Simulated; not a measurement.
BaSnO$_{3}$

Input

```
crystal:
  lattice:
    - [0.0, -4.1758151355, 4.1758151355]
    - [-4.1758151355, 4.1758151355, 0.0]
    - [-4.1758151355, -4.1758151355, -4.1758151355]
  atoms:
    - { symbol: Ba, position: [0.6666666667, 0.3333333333, 0.1666666667] }
    - { symbol: Ba, position: [0.3333333333, 0.6666666667, 0.8333333333] }
    - { symbol: Ba, position: [0.0, 0.0, 0.5] }
    - { symbol: Sn, position: [0.6666666667, 0.3333333333, 0.6666666667] }
    - { symbol: Sn, position: [0.3333333333, 0.6666666667, 0.3333333333] }
    - { symbol: Sn, position: [0.0, 0.0, 0.0] }
    - { symbol: O, position: [0.5, 1.0, 0.5] }
    - { symbol: O, position: [0.1666666667, 0.3333333333, 0.1666666667] }
    - { symbol: O, position: [0.8333333333, 0.6666666667, 0.8333333333] }
    - { symbol: O, position: [0.5, 0.5, 0.5] }
    - { symbol: O, position: [0.1666666667, 0.8333333333, 0.1666666667] }
    - { symbol: O, position: [0.8333333333, 0.1666666667, 0.8333333333] }
    - { symbol: O, position: [1.0, 0.5, 0.5] }
    - { symbol: O, position: [0.6666666667, 0.8333333333, 0.1666666667] }
    - { symbol: O, position: [0.3333333333, 0.1666666667, 0.8333333333] }
basis:
  ecutwfc: 420
kpoints:
  mp_grid: { grid: [6, 6, 6] }
hamiltonian:
  xc: pbe
scf:
  occupations: { method: gaussian, width: 0.1 }
output:
  forces: true
  stress: true
  eigenvalues: true
  write_density: true
  write_potential: true
  elf: true
  volumetric_format: npy
relax:
  adjacent_minimum: "off"
  f_tol: 0.015
  max_steps: 60
  cell: { stress_tol: 0.15 }
```

Launched as:

```sh
dft run input.yaml --threads 2 --pin off --max-ram 5120MiB --backend cpu --events-out ev --progress --plain --runs-dir out
```

The fields are those of the relaxed geometry.

Space group Pm-3m.

The calculation used an electronic-structure code, DFT PBE, scalar-relativistic, plane waves, PAW.

In a PAW calculation such maps are meaningful between the atoms, not at the nuclei.

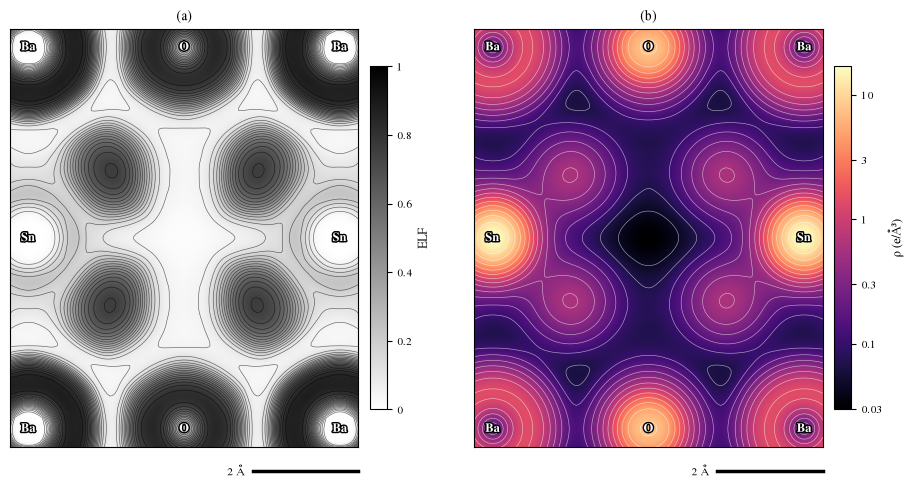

Figure 1. (a) ELF; (b) valence pseudo-density on the (100) plane of the calculation cell.

What does the map show?

The plane passes through Ba, Sn and O nuclei.
Atoms just off the plane (O, 0.9 Å away) can leave unmarked features too.
Ba–O (2.95 Å): the density is about 0.15 e/Å³ at the midpoint; the ELF is about 0.10 at the midpoint (a largely ionic contact).
Between the atoms the lowest density in this plane is 0.03 e/Å³.
The features right at Ba lie inside the PAW spheres, where the map follows smoothed inner orbitals and isn't to be read closely.

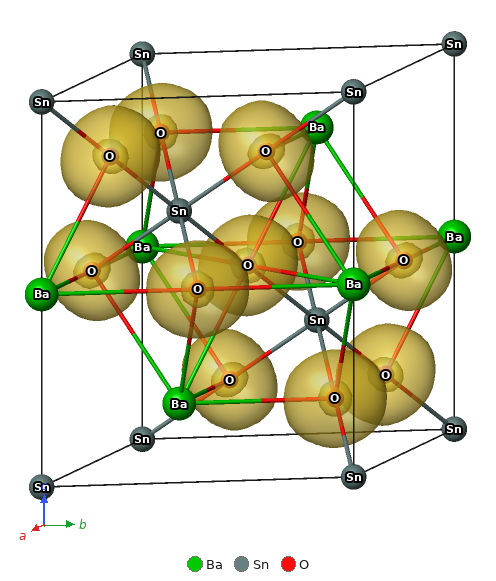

Figure 2. Isosurface of the ELF at 0.65 (yellow), seen slightly off an axis. Core shells and regions of very low density are left out. Sticks mark near contacts.

What do the ELF domains correspond to?

The ELF exceeds this value in nine regions wrapped around O (the valence shell of each), counted in one cell of 15 atoms. Any copies at cell faces, edges or corners count once.


Sn–O (2.09 Å): the ELF peaks at about 0.80 in the valence shell of O, 0.6 Å from its nucleus, and is about 0.25 at the midpoint; no localised pair shows between them.

Does the calculation give a band gap?

It is gapped, with a Kohn–Sham gap of 0.48 eV on the k-point mesh (the band edges may lie off the mesh, which would make the gap smaller).

The PBE cell relaxation behind this (15 atoms in its input) took 45 s on 2 threads of Arm Neoverse V2, with a peak memory of 0.82 GiB. The host was shared, so the time is rough. The program was a development build.
